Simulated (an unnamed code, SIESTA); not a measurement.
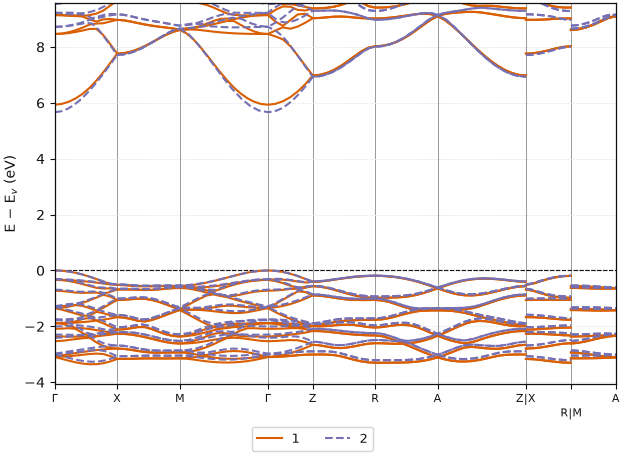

Band structures of SiO₂, space group P4_32_12 (No. 96), 12 atoms in the cell (a = 4.976 Å, c = 6.901 Å (tetragonal axes)), by two programs with one functional on the same cell. Each is counted from its own valence-band top.

**Which curve is which? The runs: PBEsol (unnamed code), PBEsol (SIESTA).**

1 is PBEsol (SIESTA); 2 is PBEsol (unnamed code). PBEsol (SIESTA) gives a gap of 5.93 eV along the path and PBEsol (unnamed code) gives a gap of 5.67 eV along the path.

Settings. PBEsol (SIESTA): PseudoDojo 0.4 standard (PBEsol files), DZP (energy shift 0.003 Ry) basis, no spin polarisation, no spin-orbit coupling, 6×6×4 k mesh, Fermi-Dirac smearing of 0.05 eV (SIESTA 5.4.2). PBEsol (unnamed code): unnamed-code PAW, no spin polarisation, no spin-orbit coupling, 6×6×4 k mesh, 420 eV cutoff, Fermi-Dirac smearing of 0.05 eV (unnamed code).

The cell is at 2 GPa in PBEsol (unnamed code) and 4 GPa in PBEsol (SIESTA). LDA, GGA and most meta-GGA functionals understate gaps. The usual form of SiO2 is α-quartz. PBEsol (unnamed code): the PAW data sets were made with another functional. PBEsol (SIESTA): the basis of atomic orbitals isn't converged, which shifts gaps and empty levels.

Wall times with 12 atoms in the input: PBEsol band structure in the unnamed code, 83 s on 4 threads, on Intel Xeon at 2.5 GHz (Skylake/Cascade Lake). The times give a sense of scale. The hosts were shared, and the unnamed code was a development build.
